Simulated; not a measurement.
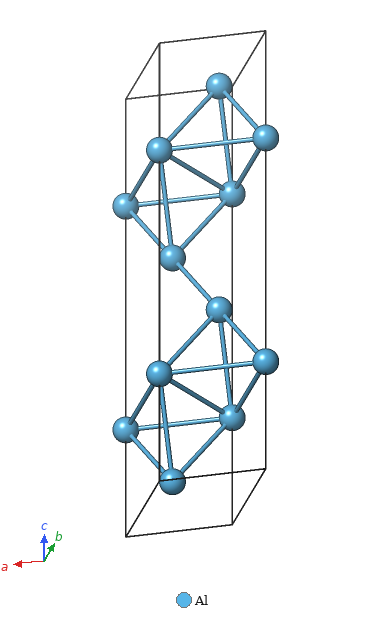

The crystal in a ball-and-stick representation, seen from a general direction. One conventional unit cell is framed, with atoms on its boundary repeated.

The cell is given by a = 2.86 Å, b = 2.86 Å, c = 13.72 Å, α = 90.00°, β = 90.00°, γ = 120.00°.

Bonds shown: Al–Al up to 2.95 Å (cut-off distances).

> How many atoms belong to the cell?

6 (aluminium), counting shared atoms by their share.

> Name the space group.

P-3m1 (No. 164), with Al on 2d, Al on 2c and Al on 2d.

> Is the bonded network molecular, chain-like, layered or three-dimensional?

The bonds build a three-dimensional framework.

Starting structure: a structure as deposited in the Crystallography Open Database. The crystal was then opened or pressed together across a cut. A calculation with the program used it as input.

At this level of theory the run's own cell isn't at rest (forces up to 1.2 eV/Å), so its distances can differ from those at equilibrium, the more so the softer the solid.

The PBE single point behind this (6 atoms in its input) needed 6.4 s (wall time) on 2 threads of Arm Neoverse V1, with a peak memory of 0.45 GiB. The host was shared with other jobs. The program was a development build.
